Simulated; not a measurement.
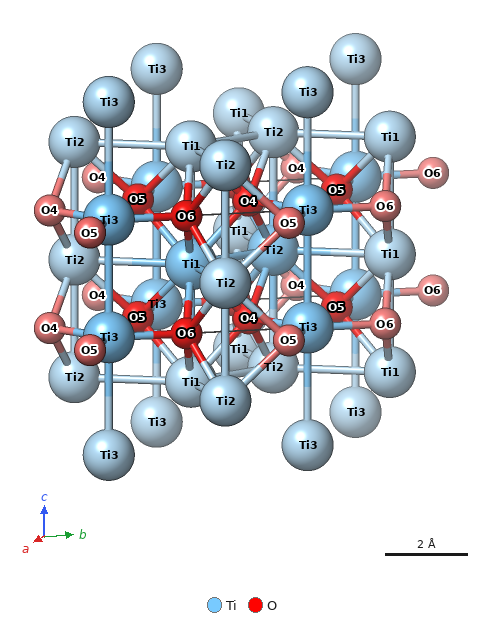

The structure (ball-and-stick view of the cell of the calculation, seen slightly off an axis; neighbours outside the cell are drawn fainter; atoms are numbered from 1 in the order of the input).

# Two runs on TiO

System: TiO (6 atoms in the cell).
Method of run A: DFT PBE+U, scalar-relativistic, plane waves, PAW, Ueff = 4 eV on Ti d, no spin polarisation.

The structure derives from a Materials Project entry. Text and figures count atoms from 1; the logs count them from 0 in places.

## Input, run A
```yaml
crystal:
  lattice:
    - [5.0645040464, 0.0, 0.0]
    - [-2.5322520232, 4.3859891617, 0.0]
    - [0.0, 0.0, 2.9104622407]
  atoms:
    - { symbol: Ti, position: [0.6666666667, 0.3333333333, 0.5] }
    - { symbol: Ti, position: [0.3333333333, 0.6666666667, 0.5] }
    - { symbol: Ti, position: [0.0, 0.0, 0.0] }
    - { symbol: O, position: [0.6093461033, 0.6093461033, 0.0] }
    - { symbol: O, position: [0.3906538967, 0.0, 0.0] }
    - { symbol: O, position: [0.0, 0.3906538967, 0.0] }
basis:
  ecutwfc: 420
kpoints:
  mp_grid: { grid: [12, 12, 12] }
hamiltonian:
  xc: pbe
  hubbard: { sites: [{ species: Ti, l: d, u_eff: 4.0 }] }
scf:
  occupations: { method: gaussian, width: 0.1 }
output:
  forces: true
  stress: true
  eigenvalues: true
```

Launched with:
```bash
dft run input.yaml --threads 1 --pin off --max-ram 2560MiB --backend cpu --events-out ev --progress --plain --runs-dir out
```

Hardware: 1 thread of Arm Neoverse V2, 24 GiB of memory available, shared host.

## Output, shortened to warnings, some set-up lines, iterations and results (run A)
```
Basis set: ecut = 420 eV, 1263 PW (Γ), exchange–correlation on 72×72×40 points (8 copies of the dense FFT grid, shifted against one another)
Symmetry: 12 space group operations
k-points: 133 of 1728 (time reversal used)
Initial density: superposition of atomic densities (chi_scale 0.1, normalization cell, long waves of neutral atoms under a Hubbard term (reshape's long-wave potential 0.02 eV rms, cloud 2.26 Å wide))
[...]
SCF iter   1: F=—  HF=-9197.530196 eV  |F-HF|=—  |Δ(HF+E_count)|=         —  Δρ=8.08e-2  dr2=7.55e0  ethr=3.10e-3  ⟨swp⟩=4.7  Hψ=16825  notcnv=0
SCF iter   2: F=—  HF=-9197.645116 eV  |F-HF|=—  |Δ(HF+E_count)|=   1.15e-1  Δρ=5.50e-2  dr2=2.02e0  ethr=3.10e-3  ⟨swp⟩=2.8  Hψ=9709  notcnv=0  defer=137
SCF iter   3: F=—  HF=-9197.632419 eV  |F-HF|=—  |Δ(HF+E_count)|=   1.27e-2  Δρ=2.21e-2  dr2=2.80e-1  ethr=3.10e-3  ⟨swp⟩=2.7  Hψ=7547  notcnv=0  defer=151
SCF iter   4: F=—  HF=-9197.794494 eV  |F-HF|=—  |Δ(HF+E_count)|=   1.62e-1  Δρ=1.34e-2  dr2=1.04e-1  ethr=5.18e-4  ⟨swp⟩=2.9  Hψ=7985  notcnv=0  defer=153
SCF iter   5: F=—  HF=-9197.787045 eV  |F-HF|=—  |Δ(HF+E_count)|=   7.45e-3  Δρ=4.77e-3  dr2=1.00e-2  ethr=1.93e-4  ⟨swp⟩=2.4  Hψ=7648  notcnv=0  defer=162
SCF iter   6: F=—  HF=-9197.792232 eV  |F-HF|=—  |Δ(HF+E_count)|=   5.19e-3  Δρ=2.11e-3  dr2=3.34e-3  ethr=1.86e-5  ⟨swp⟩=2.2  Hψ=8148  notcnv=0  defer=163
SCF iter   7: F=—  HF=-9197.791817 eV  |F-HF|=—  |Δ(HF+E_count)|=   4.16e-4  Δρ=5.79e-4  dr2=2.50e-4  ethr=6.18e-6  ⟨swp⟩=2.1  Hψ=6638  notcnv=0  defer=157
SCF iter   8: F=—  HF=-9197.791793 eV  |F-HF|=—  |Δ(HF+E_count)|=   2.39e-5  Δρ=1.71e-4  dr2=1.49e-5  ethr=4.63e-7  ⟨swp⟩=2.0  Hψ=5810  notcnv=0  defer=157
SCF iter   9: F=—  HF=-9197.791804 eV  |F-HF|=—  |Δ(HF+E_count)|=   1.08e-5  Δρ=5.82e-5  dr2=2.17e-6  ethr=2.77e-8  ⟨swp⟩=2.1  Hψ=6150  notcnv=0  defer=157
SCF iter  10: F=—  HF=-9197.791804 eV  |F-HF|=—  |Δ(HF+E_count)|=   2.72e-7  Δρ=1.88e-5  dr2=2.46e-7  ethr=4.03e-9  ⟨swp⟩=2.2  Hψ=6401  notcnv=0  defer=157
SCF iter  11: F=-9197.791804 eV  HF=-9197.791804 eV  |F-HF|=6.44e-9  |Δ(HF+E_count)|=   2.11e-8  Δρ=4.81e-6  dr2=1.53e-8  ethr=1.85e-10  ⟨swp⟩=10.2  Hψ=17213  notcnv=0
SCF 1 converged in 11 iterations: F = -9197.791804 eV  dr2 = 1.53e-8
SCF converged after 11 iterations
Free energy (F): -9197.791804 eV
Harris-Foulkes:  -9197.791804 eV  (|F-HF|=6.44e-9)
Internal energy: -9197.787770 eV  (E = F + TS)
E sigma→0 (E₀):  -9197.789787 eV
Entropy (-TS):   -0.004035 eV (-0.672 meV/atom)
Fermi energy:    15.592545 eV
--- Per-component energies (eV) ---
  E_band       = -398.740415
  E_kinetic    = 1347.672998
  E_local      = -3096.161608  (includes V_loc(G=0)·N_el)
  E_nonlocal   = 164.097078
  E_hartree    = 1224.254774
  E_xc         = -516.974301
  E_vxc        = -652.894082  (∫ρ·V_xc dr)
  E_hubbard    = 11.109604  (on-site DFT+U / exact-exchange correction)
  E_vhub       = 6.173083  (the Hubbard potential's part of the band-sum identity)
  E_paw        = -3615.183307  (= ΣΔE_a)
  E_vpaw       = -616.146622  (= ΣTr[D̂ρ^β])
  E_aug_tail   = 0.007656  (compensation charges beyond the density's cutoff)
  E_ewald      = -4716.610665
  E_smearing   = -0.004035  (= −TS)
  E_closure    = 0.000000  (closes the sum)
  Σ components = -9197.791804   (vs F -9197.791804, Δ=0.00e0)
--- Forces (eV/Å), atoms counted from 1 ---
  atom   1  Ti    -0.00000000     0.00000000     0.00000000
  atom   2  Ti     0.00000000    -0.00000000     0.00000000
  atom   3  Ti    -0.00000000    -0.00000000     0.00000000
  atom   4  O     -0.00120991    -0.00209562     0.00000000
  atom   5  O      0.00241981     0.00000000     0.00000000
  atom   6  O     -0.00120991     0.00209562     0.00000000
  max |Σ_I F_I| component: 3.82e-17 eV/Å
--- Stress (GPa, compression-positive) ---
        0.032894      -0.000000       0.000000
        0.000000       0.032894       0.000000
        0.000000       0.000000       0.011304
  P = ⅓ Tr σ = 0.0257 GPa (0.257 kbar)
Occupation matrices written to [file]
```

For run B the input was changed thus:
```diff
-    - [5.0645040464, 0.0, 0.0]
-    - [-2.5322520232, 4.3859891617, 0.0]
-    - [0.0, 0.0, 2.9104622407]
+    - [4.9632139654, 0.0, 0.0]
+    - [-2.4816069827, 4.2982693785, 0.0]
+    - [0.0, 0.0, 2.9517796301]
-    - { symbol: O, position: [0.6093461033, 0.6093461033, 0.0] }
-    - { symbol: O, position: [0.3906538967, 0.0, 0.0] }
-    - { symbol: O, position: [0.0, 0.3906538967, 0.0] }
+    - { symbol: O, position: [0.6061049191, 0.6061049191, 0.0] }
+    - { symbol: O, position: [0.3938950809, 0.0, 0.0] }
+    - { symbol: O, position: [0.0, 0.3938950809, 0.0] }
+  xc_grid: 3
+  convergence: { dr2_threshold: 1.0e-06 }
```

How does run B compare with run A?

With the same functional and potentials, run B lies 10.5 meV per atom higher (other lines of the input change too). The pressure goes from 0.03 to 5.35 GPa. The volume per atom goes from 10.77 to 10.50 Å³. The SCF takes 10 iterations against 11. The plane waves at Γ go from 1263 to 1251.

## Output, shortened to warnings, some set-up lines, iterations and results (run B)
```
Warning: scf.convergence.dr2_threshold = 1e-6 eV is looser than this run's default, which is 1e-7 eV or tighter. The error in the forces grows as the threshold's square root, so leave the key out unless less accurate forces are enough
Warning: output.stress: scf.convergence.dr2_threshold = 1e-6 eV is looser than the 6e-10 eV advised for a printed stress (1e-10 eV for each atom of the cell: 6). What an SCF threshold leaves in a stress goes as its square root, and in the free energy as the threshold itself, and one threshold admits the most on a small cell: of the crystals measured, under no hybrid functional and no lock of the …
Basis set: ecut = 420 eV, 1251 PW (Γ), exchange–correlation on 108×108×60 points (27 copies of the dense FFT grid, shifted against one another)
Symmetry: 12 space group operations
k-points: 133 of 1728 (time reversal used)
Initial density: superposition of atomic densities (chi_scale 0.1, normalization cell, long waves of neutral atoms under a Hubbard term (reshape's long-wave potential 0.02 eV rms, cloud 2.26 Å wide))
[...]
SCF iter   1: F=—  HF=-9197.352014 eV  |F-HF|=—  |Δ(HF+E_count)|=         —  Δρ=7.31e-2  dr2=5.68e0  ethr=3.10e-3  ⟨swp⟩=4.7  Hψ=16854  notcnv=0
SCF iter   2: F=—  HF=-9197.546494 eV  |F-HF|=—  |Δ(HF+E_count)|=   1.94e-1  Δρ=4.82e-2  dr2=1.40e0  ethr=3.10e-3  ⟨swp⟩=2.7  Hψ=8722  notcnv=0  defer=127
SCF iter   3: F=—  HF=-9197.602002 eV  |F-HF|=—  |Δ(HF+E_count)|=   5.55e-2  Δρ=2.10e-2  dr2=2.71e-1  ethr=2.59e-3  ⟨swp⟩=2.9  Hψ=7003  notcnv=0  defer=144
SCF iter   4: F=—  HF=-9197.729966 eV  |F-HF|=—  |Δ(HF+E_count)|=   1.28e-1  Δρ=1.27e-2  dr2=9.44e-2  ethr=5.02e-4  ⟨swp⟩=3.0  Hψ=7531  notcnv=0  defer=168
SCF iter   5: F=—  HF=-9197.725280 eV  |F-HF|=—  |Δ(HF+E_count)|=   4.69e-3  Δρ=4.43e-3  dr2=8.87e-3  ethr=1.75e-4  ⟨swp⟩=2.3  Hψ=7327  notcnv=0  defer=182
SCF iter   6: F=—  HF=-9197.729122 eV  |F-HF|=—  |Δ(HF+E_count)|=   3.84e-3  Δρ=1.38e-3  dr2=9.23e-4  ethr=1.64e-5  ⟨swp⟩=2.1  Hψ=7484  notcnv=0  defer=180
SCF iter   7: F=—  HF=-9197.729100 eV  |F-HF|=—  |Δ(HF+E_count)|=   2.28e-5  Δρ=4.22e-4  dr2=1.09e-4  ethr=1.71e-6  ⟨swp⟩=2.0  Hψ=7521  notcnv=0  defer=180
SCF iter   8: F=—  HF=-9197.729090 eV  |F-HF|=—  |Δ(HF+E_count)|=   9.10e-6  Δρ=1.54e-4  dr2=2.24e-5  ethr=2.02e-7  ⟨swp⟩=2.0  Hψ=5793  notcnv=0  defer=180
SCF iter   9: F=—  HF=-9197.729091 eV  |F-HF|=—  |Δ(HF+E_count)|=   5.69e-7  Δρ=4.48e-5  dr2=1.05e-6  ethr=4.15e-8  ⟨swp⟩=2.3  Hψ=5390  notcnv=0  defer=180
SCF iter  10: F=-9197.729091 eV  HF=-9197.729091 eV  |F-HF|=2.42e-7  |Δ(HF+E_count)|=   1.64e-7  Δρ=1.97e-5  dr2=3.12e-7  ethr=1.85e-9  ⟨swp⟩=10.5  Hψ=18116  notcnv=0
SCF 1 converged in 10 iterations: F = -9197.729091 eV  dr2 = 3.12e-7
SCF converged after 10 iterations
Free energy (F): -9197.729091 eV
Harris-Foulkes:  -9197.729091 eV  (|F-HF|=2.42e-7)
Internal energy: -9197.726953 eV  (E = F + TS)
E sigma→0 (E₀):  -9197.728022 eV
Entropy (-TS):   -0.002138 eV (-0.356 meV/atom)
Fermi energy:    15.961642 eV
--- Per-component energies (eV) ---
  E_band       = -375.944450
  E_kinetic    = 1351.423465
  E_local      = -3034.278553  (includes V_loc(G=0)·N_el)
  E_nonlocal   = 163.959051
  E_hartree    = 1203.853925
  E_xc         = -518.051764
  E_vxc        = -654.372021  (∫ρ·V_xc dr)
  E_hubbard    = 11.195319  (on-site DFT+U / exact-exchange correction)
  E_vhub       = 6.269773  (the Hubbard potential's part of the band-sum identity)
  E_paw        = -3615.579426  (= ΣΔE_a)
  E_vpaw       = -616.673925  (= ΣTr[D̂ρ^β])
  E_aug_tail   = 0.007787  (compensation charges beyond the density's cutoff)
  E_ewald      = -4760.256756
  E_smearing   = -0.002138  (= −TS)
  E_closure    = 0.000000  (closes the sum)
  Σ components = -9197.729091   (vs F -9197.729091, Δ=0.00e0)
--- Forces (eV/Å), atoms counted from 1 ---
  atom   1  Ti     0.00000000     0.00000000     0.00000000
  atom   2  Ti    -0.00000000    -0.00000000     0.00000000
  atom   3  Ti    -0.00000000     0.00000000     0.00000000
  atom   4  O     -0.00015001    -0.00025982     0.00000000
  atom   5  O      0.00030002    -0.00000000     0.00000000
  atom   6  O     -0.00015001     0.00025982     0.00000000
  max |Σ_I F_I| component: 7.86e-17 eV/Å
--- Stress (GPa, compression-positive) ---
        8.021621       0.000000       0.000000
        0.000000       8.021621       0.000000
        0.000000       0.000000       0.004589
  P = ⅓ Tr σ = 5.3493 GPa (53.493 kbar)
Occupation matrices written to [file]
```

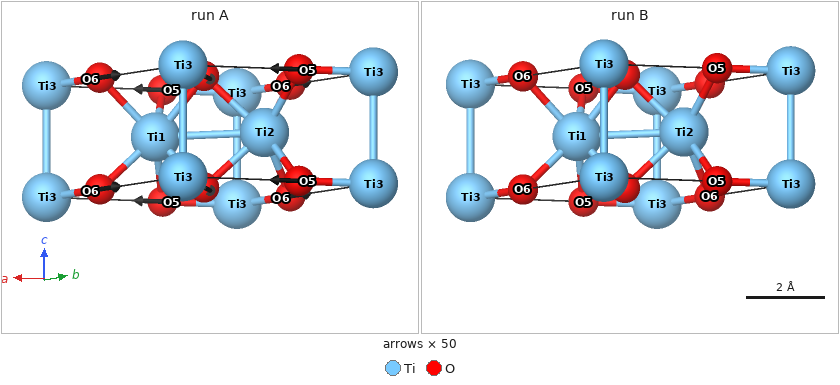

The two input geometries at one scale (ball-and-stick view of the cell of the calculation, seen at an oblique angle). The black arrows on the first give the shifts of the atoms relative to the cell, magnified 50 times. The largest moves relative to the cell, 0.016 Å, are those of O atoms. Ti stays in place. The drawn cell changes as follows: a = b 5.065 → 4.963 Å (−2.0 %), c 2.910 → 2.952 Å (+1.4 %); the volume changes by −2.6 %. Among the contacts that change: Ti–Ti 2.924 → 2.866 Å, Ti–Ti 2.910 → 2.952 Å, O–Ti 1.978 → 1.955 Å, O–Ti 2.136 → 2.123 Å.

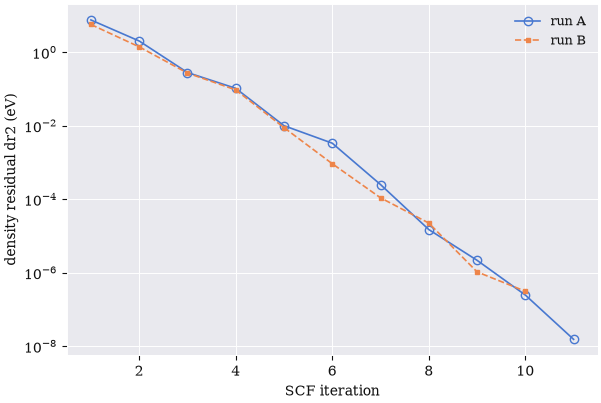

Convergence of the two runs: density residual dr2 against the SCF iteration. Run A takes 11 iterations in all, and run B takes 10.

## The two runs side by side

```csv
quantity,run A,run B
outcome,converged,converged
free energy per atom (eV),−1532.9653,−1532.9548
"energy per atom, smearing taken to zero (eV)",−1532.9650,−1532.9547
gap on the mesh (eV),0.00,0.00
pressure (GPa),0.03,5.35
volume per atom (Å³),10.77,10.50
largest force (eV/Å),0.002,0.000
SCF iterations,11,10
irreducible k-points,133,133
plane waves at Γ,1263,1251
wall time (shared host),36 s,33 s
```

For run B: Warnings: the SCF threshold is loose for the printed forces; the SCF threshold is looser than advised for the printed stress.
